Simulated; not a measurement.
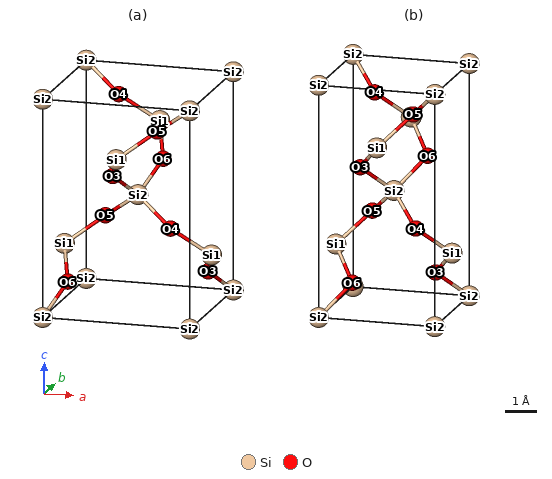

The structure of a crystal of SiO2 (set up in I-42d) before (left) and after (right) a relaxation, at one scale.

A ball-and-stick model of the conventional cell (2 times the calculation's cell), seen slightly off an axis. Lengths and directions refer to the drawn axes.

The run lets cell and atoms move.

Computed with an electronic-structure code, Kohn-Sham DFT of a periodic cell, PBE, built-in PAW.

Input
```yaml
crystal:
  lattice:
    - [-2.4772904627, 2.4772904627, 3.6556712422]
    - [2.4772904627, -2.4772904627, 3.6556712422]
    - [2.4772904627, 2.4772904627, -3.6556712422]
  atoms:
    - { symbol: Si, position: [0.75, 0.25, 0.5] }
    - { symbol: Si, position: [0.0, 0.0, 0.0] }
    - { symbol: O, position: [0.875, 0.02821387, 0.65321387] }
    - { symbol: O, position: [0.77821387, 0.125, 0.15321387] }
    - { symbol: O, position: [0.97178613, 0.625, 0.84678613] }
    - { symbol: O, position: [0.375, 0.22178613, 0.34678613] }
hamiltonian:
  xc: pbe
  pseudopotentials: { kind: paw }
kpoints:
  mp_grid: { grid: [8, 8, 8] }
scf:
  occupations: { method: fermi_dirac, width: 0.05 }
output:
  forces: true
  stress: true
  eigenvalues: true
relax:
  f_tol: 0.01
  max_steps: 40
  cell: { stress_tol: 0.05, p_target: 20.0 }
```

Run as
```bash
dft run input.yaml --threads 2 --pin off --max-ram 5632MiB --backend cpu --events-out ev --progress --plain --runs-dir out
```

Q: What changed between the two?

A: The largest moves relative to the cell, 0.47 Å, are those of O3, O4, O5 and O6. O5 goes along +b. Si stays in place. Cell: a = b 4.955 → 3.914 Å (−21.0 %), c 7.311 → 7.779 Å (+6.4 %). Volume −33.6 %. Among the contacts that change: Si1–Si2 3.079 → 2.759 Å, Si1–O3 1.612 → 1.618 Å. Among the angles between lasting bonds that change: Si1–O5–Si2 145.4° → 117.0°, O3–Si2–O6 110.9° → 106.1°, O3–Si2–O4 108.7° → 111.2°. The space group stays I-42d (No. 122). Over 12 accepted moves (16 points after the start) the energy rises by 250 meV per atom. With the target pressure of 20 GPa, the enthalpy E + pV changes by −378 meV per atom. The largest force component goes from 0.27 to 0.00063 eV/Å. Pressure: 4.44 GPa at the start and 20.00 GPa at the end. The line search rejected the trial step at point 8 of the run, counted from 0. At 3 points the geometry stayed and the basis and grid were re-selected for the new cell (energy shift of 2.2 meV per atom at most each time).

Cost: the PBE cell relaxation behind this (6 atoms in its input) took 1.9 min of wall time on 2 threads of Arm Neoverse V1, with a peak memory of 0.45 GiB. The host was shared with other jobs. The program was a development build.
